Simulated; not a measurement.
System: SiO2.

The calculation's input:

```
crystal:
  lattice:
    - [0.0, 4.71625711, 7.3627753715]
    - [2.3595806657, 0.0, 7.3627753715]
    - [2.3595806657, 4.71625711, 0.0]
  atoms:
    - { symbol: Si, position: [0.56323108, 0.56323108, 0.93676892] }
    - { symbol: Si, position: [0.31323108, 0.31323108, 0.68676892] }
    - { symbol: Si, position: [0.68676892, 0.68676892, 0.31323108] }
    - { symbol: Si, position: [0.93676892, 0.93676892, 0.56323108] }
    - { symbol: O, position: [0.625, 0.125, 0.625] }
    - { symbol: O, position: [0.625, 0.625, 0.125] }
    - { symbol: O, position: [0.625, 0.625, 0.625] }
    - { symbol: O, position: [0.125, 0.625, 0.625] }
    - { symbol: O, position: [0.1865604, 0.8134396, 0.1865604] }
    - { symbol: O, position: [0.8134396, 0.1865604, 0.8134396] }
    - { symbol: O, position: [0.4365604, 0.0634396, 0.4365604] }
    - { symbol: O, position: [0.0634396, 0.4365604, 0.0634396] }
basis:
  ecutwfc: 500
kpoints:
  mp_grid: { grid: [6, 6, 6] }
hamiltonian:
  xc: r2scan
scf:
  occupations: { method: gaussian, width: 0.02 }
output:
  forces: true
  stress: true
  eigenvalues: true
  write_density: true
  write_potential: true
  elf: true
  volumetric_format: npy
relax:
  adjacent_minimum: "off"
  f_tol: 0.005
  max_steps: 80
  cell: { stress_tol: 0.05 }
```

Run with:

```sh
dft run input.yaml --threads 2 --pin off --max-ram 5120MiB --backend cpu --events-out ev --progress --plain --runs-dir out
```

Below, planes, directions and counts refer to the conventional cell (a = 4.71 Å, b = 9.43 Å, c = 14.73 Å, α = 90.00°, β = 90.00°, γ = 90.00°).

Space group Fddd; a cell that goes back to a database of computed crystals (as listed there, or changed since), not necessarily the ambient phase.

Computed with DFT r2SCAN, scalar-relativistic, plane waves, PAW.

Predict the valence pseudo-density and electron localisation function between the atoms.

Si–O (1.62 Å): the density is about 1.3 e/Å³ at the midpoint; the ELF peaks at about 0.85 between the atoms: a polar covalent bond.

Does the calculation give a band gap?

It is gapped, with a Kohn–Sham gap of 6.4 eV at the computed k-points, an upper bound to the gap of this method.

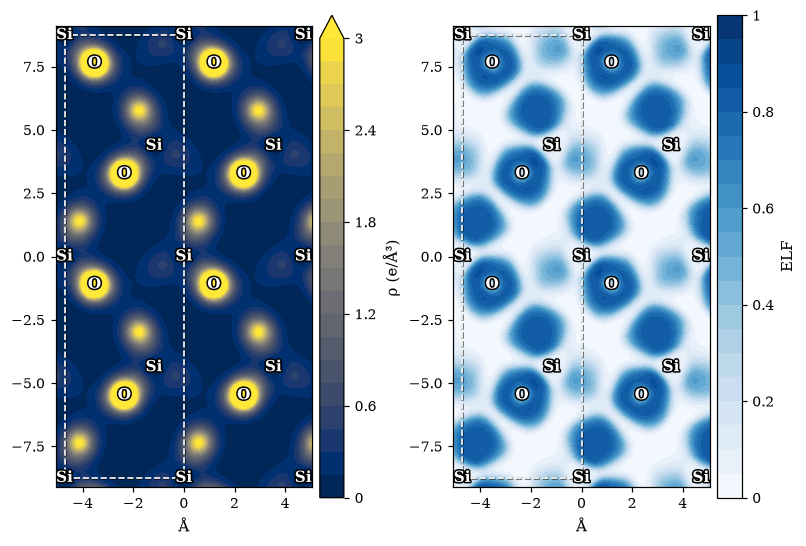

Computed valence pseudo-density and electron localisation function on the (011̄) plane of the conventional cell, in this order. Atoms just off the plane (O, 0.5 Å away) can leave unmarked features too.

The density is the valence pseudo-density of a PAW calculation; it isn't the true density close to the nuclei.

Timing: a run of the r2SCAN cell relaxation behind this (12 atoms in its input) took 2.5 min (wall time) on 2 threads of AMD EPYC 7R43 (Zen 3), with a peak memory of 1.3 GiB. The host was shared with other jobs. The program was a development build.
